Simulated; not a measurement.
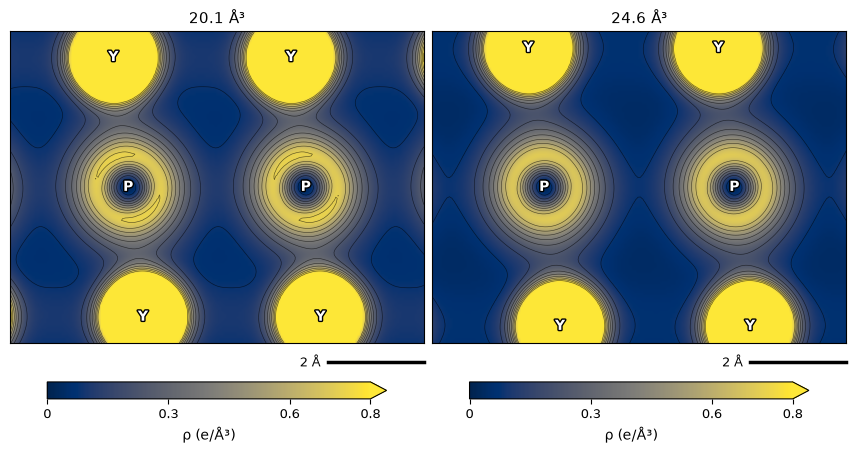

YP. The valence pseudo-density of cells scaled evenly to different volumes (given per atom above each panel), on the (101̄) plane of each (indices in the axes of the cell below), at one length scale and on one colour scale.

Level of theory: DFT PBE, scalar-relativistic, plane waves, PAW.

The largest cell:

```xyz
2
Lattice="-0.2293 2.7987 2.7987 2.7987 -0.2293 2.7987 2.7987 2.7987 -0.2293" Properties=species:S:1:pos:R:3 pbc="T T T"
Y     2.6840    2.6840    2.6840
P     0.0000    0.0000    0.0000
```

| volume (Å³/atom) | Y–P contact in the plane (Å) | ρ at its midpoint (e/Å³) | pressure (GPa) | 
| --- | --- | --- | --- |
| 20.05 | 2.725 | 0.303 | 13.3 | 
| 21.88 | 2.806 | ? | ? | 
| 24.61 | 2.918 | 0.229 | −6.0 | 

> Estimate the missing row, and compare with the calculation.

Over the known rows ln ρ falls by 1.45 per Å of Y–P distance (the line through the two), which gives 0.269 e/Å³ at 2.806 Å; the calculation gives 0.269 e/Å³. For the pressure, a straight line in volume between the neighbouring rows gives 5.6 GPa; the calculation gives 3.3, lower because pressure rises ever faster on compression.

Run times: 3 timed runs behind this (PBE single point; inputs of 2 atoms) took 7.1 to 8.2 s of wall time each, on one thread of AMD EPYC 9R14 (Zen 4). Launch command: `dft run input.yaml --threads 1 --pin off --max-ram 2048MiB --backend cpu --events-out ev --progress --plain --runs-dir out`. The hosts were shared, so the times are rough. The program was a development build.
